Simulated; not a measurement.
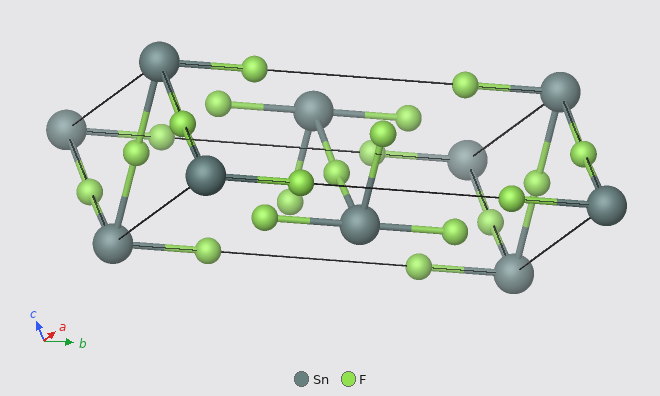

Crystal structure, ball-and-stick style, seen from a general direction. The parallelepiped is the conventional unit cell.

SnF4, space group Cm (No. 8), a = 5.73 Å, b = 7.93 Å, c = 4.05 Å, α = 90.00°, β = 135.00°, γ = 90.00°.

Setup: unnamed code, DFT PBEsol, scalar-relativistic, plane waves, PAW; a kinetic-energy cutoff of 420 eV, k-points about 0.27 Å⁻¹ apart, Gaussian smearing of 0.05 eV, no spin polarisation.

**Classify it as metallic or gapped, with the value.**

An insulator at this level, with a gap of 3.45 eV on the k-mesh (the true edges may lie between mesh points, so the gap can be somewhat smaller).

**What pressure does the calculation give for this cell?**

The computed pressure is 4.6 GPa (compressed: it would expand). The stress isn't hydrostatic: its largest component is 5.5 GPa in size.

Provenance: a structure as deposited in the Crystallography Open Database. The cell was then strained or its atoms displaced on purpose. It went into a calculation with the program.

At this level of theory the run's own cell isn't at rest (compressed, at 5 GPa and forces up to 1.4 eV/Å), so its distances can differ from those at equilibrium, the more so the softer the solid.

Time and hardware: the PBEsol single point behind this (5 atoms in its input) took 37 s of wall time on one thread of Arm Neoverse V1, with a peak memory of 0.49 GiB. The command was `dft run input.yaml --threads 1 --pin off --max-ram 2560MiB --backend cpu --events-out ev --progress --plain --runs-dir out`. The host was shared, and the program was a development build.
